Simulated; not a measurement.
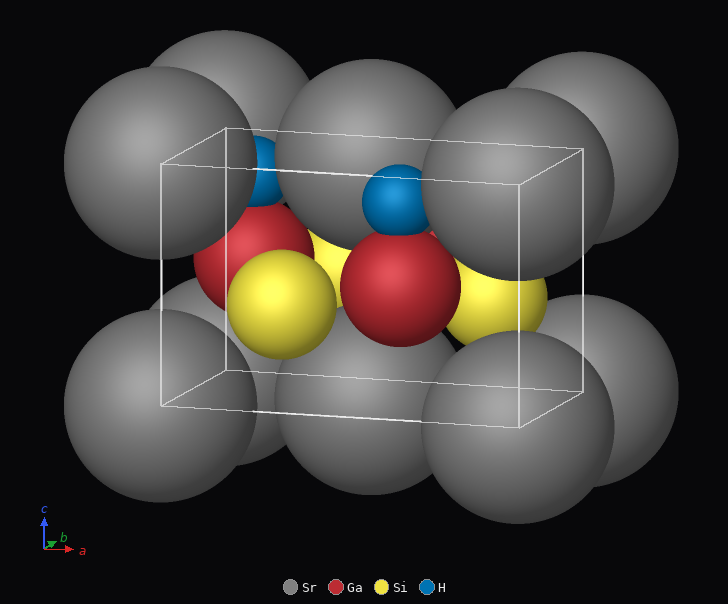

Space-filling model, viewed slightly off an axis. Atoms at the boundary of the conventional unit cell (the box) are drawn once for each face, edge or corner they touch.

SrGaSiH, space group Cm (No. 8), a = 7.575 Å, b = 4.166 Å, c = 4.979 Å, α = 90.00°, β = 90.00°, γ = 90.00°. Starting structure: a structure based on an entry of the Crystallography Open Database. The cell was then strained or its atoms displaced on purpose. It was the input of a calculation with the program.

This one geometry was computed with an electronic-structure code (DFT, plane waves, PAW) at three levels of theory: HSE06, PBE and r2SCAN. It was relaxed with r2SCAN and then strained.

> How does the band gap change with the level of theory?

PBE: a gap of 0.29 eV, indirect; r2SCAN: a gap of 0.51 eV, indirect; HSE06: a gap of 0.77 eV, indirect.

> Collect the results in a table.

| level | cutoff (eV) | k-mesh of the run's cell | gap (eV) | pressure (GPa) |
| --- | --- | --- | --- | --- |
| HSE06 | 420 | 6×6×4 | 0.77 | -2.6 |
| PBE | 420 | 12×12×6 | 0.29 | -1.8 |
| r2SCAN | 500 | 12×12×6 | 0.51 | -2.9 |

Gaps are taken on the k-mesh, the band path or extra points of each run.

Wall time of the runs with 4 atoms in the input: PBE single point, 14 s; r2SCAN single point, 29 s; HSE06 single point, 91 s. They ran on 4 threads of Arm Neoverse V1. Each time covers all that its run computed. The hosts were shared, and the program was a development build.
